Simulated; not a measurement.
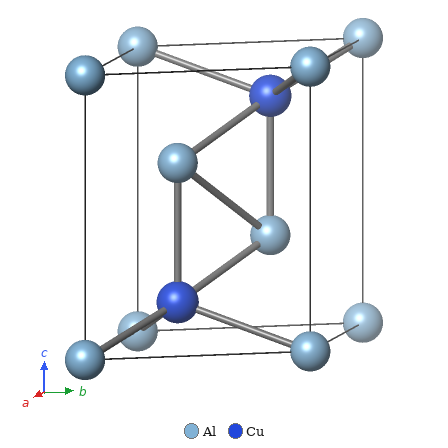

System: Al₃Cu₂, space group P-3m1 (No. 164). The picture shows the cell.

Starting cell:
```
CELL_PARAMETERS angstrom
4.14492 0.00000 0.00000
-2.07246 3.58961 0.00000
0.00000 0.00000 5.04735
ATOMIC_POSITIONS crystal
Al 0.00000 0.00000 0.00000
Al 0.33333 0.66667 0.35147
Al 0.66667 0.33333 0.64853
Cu 0.33333 0.66667 0.84073
Cu 0.66667 0.33333 0.15927
```

Method: mode Grüneisen parameters, minus d ln(frequency) over d ln(volume), from cells at 0.98 and 1.02 times the rest volume with shape and atoms relaxed, modes matched by rank; plane waves with PAW datasets, Γ-centred k mesh. Level: PBE, no spin polarisation.

- wave cutoff: 420 eV
- k mesh: 12×12×8
- occupations: Fermi–Dirac
- smearing width: 0.15 eV
- phonon method: linear response
- q mesh: 1×1×1

Describe the result: the mode Grüneisen parameters against frequency.

They run from 1.58 to 2.82; none is negative, so every mode shown stiffens under compression.

```tsv
at	frequency (cm⁻¹)	γ
(0 0 0)	116.4	2.82
(0 0 0)	116.4	2.82
(0 0 0)	145.6	2.12
(0 0 0)	173.3	1.58
(0 0 0)	190.5	1.97
(0 0 0)	190.5	1.97
(0 0 0)	258.2	1.96
(0 0 0)	258.2	1.96
(0 0 0)	305.4	1.98
(0 0 0)	305.4	1.98
(0 0 0)	308.0	1.92
(0 0 0)	339.2	1.82
```

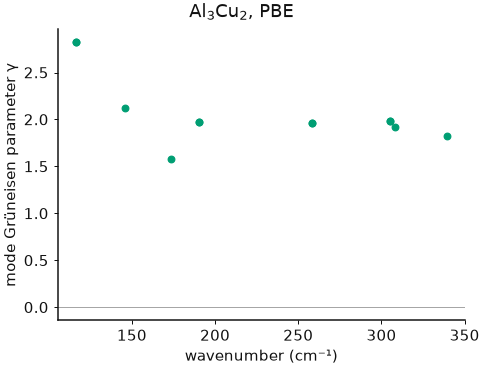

Limits of the calculation: metal sensitive to the k mesh.

Wall time of the runs: PBE cell relaxation (5 atoms), 42 s; PBE fixed-volume relaxation (2 runs, 5 atoms), 45 to 48 s each; PBE phonon run (3 runs), 5 to 5.1 min each. They ran on 2 threads of Arm Neoverse V1. Launch command: `dft run input.yaml --threads 2 --pin off --max-ram 7168MiB --backend cpu --events-out ev --progress --plain --runs-dir out`. Each time covers all that its run computed. The hosts were shared, and the program was a development build.
